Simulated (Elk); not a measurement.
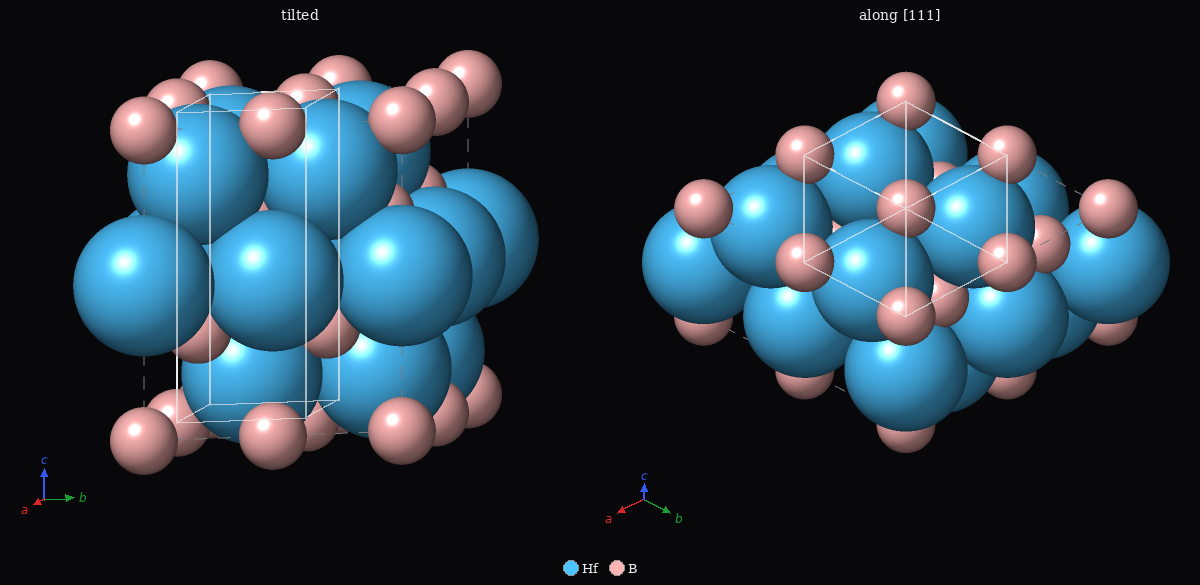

Crystal structure, space-filling style, seen slightly off an axis and along [111]. One conventional unit cell is drawn solid; the view covers 2×2×1 cells.

What structure is drawn here?

- Chemical formula HfB.
- The symmetry is that of R-3m (No. 166), on a rhombohedral (trigonal R) lattice.
- With Z = 3, the cell contains 3 Hf, 3 B.

It goes back to a structure as deposited in the Crystallography Open Database. The cell was then strained or its atoms displaced on purpose. An electronic-structure calculation with Elk was run on it.

Time and hardware: the Elk run behind this (2 atoms in its input) needed 2.3 min (wall time) on one thread (processor not recorded).
